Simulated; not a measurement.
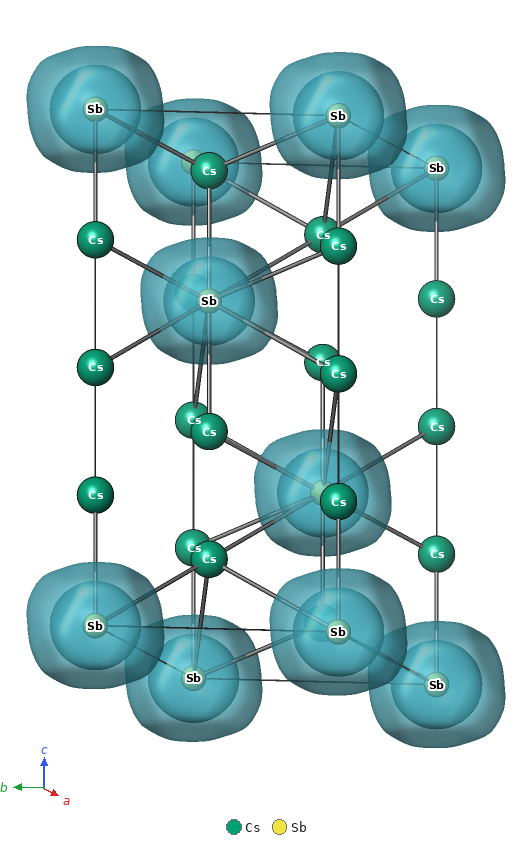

Figure. Cs3Sb. Isosurface of the electron localisation function at 0.6 (cyan), seen at an oblique angle. Only the valence region is drawn (cores and ρ < 0.01 e/Å³ removed). Sticks mark near contacts.

Space group R-3m; a structure from a database of computed crystals, not necessarily the ambient phase; changed on purpose from its base cell (strained and moved within a subgroup).

Theory: DFT PBE, scalar-relativistic, plane waves, PAW.

Core electrons are frozen (PAW), and the valence fields are smoothed inside the atomic spheres.

Identify the bonds, lone pairs and shells in this picture.

The ELF exceeds this value in three regions wrapped around Sb (the valence shell of each), counted in one cell of 12 atoms. Regions shared between cells count once. Along the contacts the grid gives the following. Cs–Sb (3.80 Å): the ELF peaks at about 0.65 in the valence shell of Sb, 1.4 Å from its nucleus, and drops to about 0.10 between the two atoms (no localised pair shows between them). Cs–Sb (4.18 Å): the ELF peaks at about 0.70 in the valence shell of Sb, 1.5 Å from its nucleus, and drops to about 0.05 between the two atoms; no shared electron pair shows on this line.

Does the calculation make it a metal, or give it a gap?

It is gapped, with a Kohn–Sham gap of 0.52 eV on the k-point mesh (the band edges may lie off the mesh, which would make the gap smaller).

Run time: the PBE single point behind this (4 atoms in its input) took 53 s on one thread (processor not recorded). The command was `dft run input.yaml --threads 1 --pin off --max-ram 1331MiB --backend cpu --events-out ev --progress --plain --runs-dir out`. The program was a development build.
